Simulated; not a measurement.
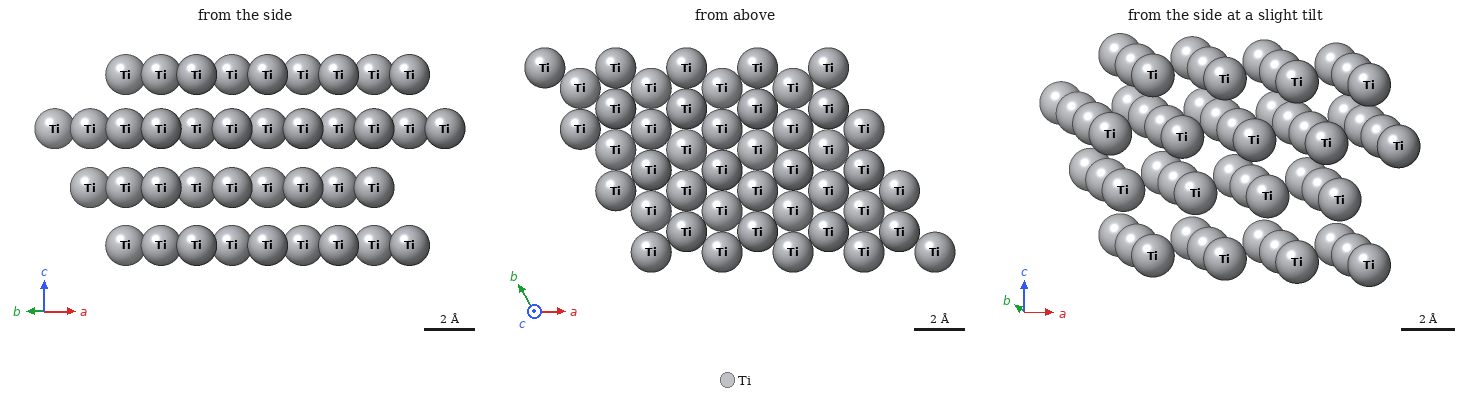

A spheres-only picture of a periodic slab, seen from the side, from above and from the side at a slight tilt. The surface normal points up in side views; the vacuum is left out. 4×3 cells are drawn in the plane, with atoms at the edges repeated.

The cell holds 4 Ti. The slab was cut from bulk Ti (Fm-3m).

**How thick is it?**

About 7 Å from the lowest to the highest atom.

**Go down through the slab and list the planes.**

Four planes: Ti / Ti / Ti / Ti.

**Index the surface.**

(1 1 1).

The calculation used DFT PBEsol, scalar-relativistic, plane waves, PAW, with a basis cut at 420 eV, a 12×12×1 k-point mesh, Gaussian smearing of 0.1 eV, no spin polarisation.

**What work functions does the calculation give?**

4.63 eV at the top and 4.70 eV at the bottom.

Origin of the cell: a structure as deposited in the Crystallography Open Database, from which, or from its relaxed cell, a slab was cut. The atoms were relaxed in a fixed cell with the program, DFT PBEsol, scalar-relativistic, plane waves, PAW, but for two held in place.

Timing: a run of the PBEsol relaxation behind this (4 atoms in its input) took 99 s (wall time) on one thread of Intel Xeon at 2.5 GHz (Skylake/Cascade Lake), with a peak memory of 0.43 GiB. The host was shared, so the time is rough. The program was a development build.
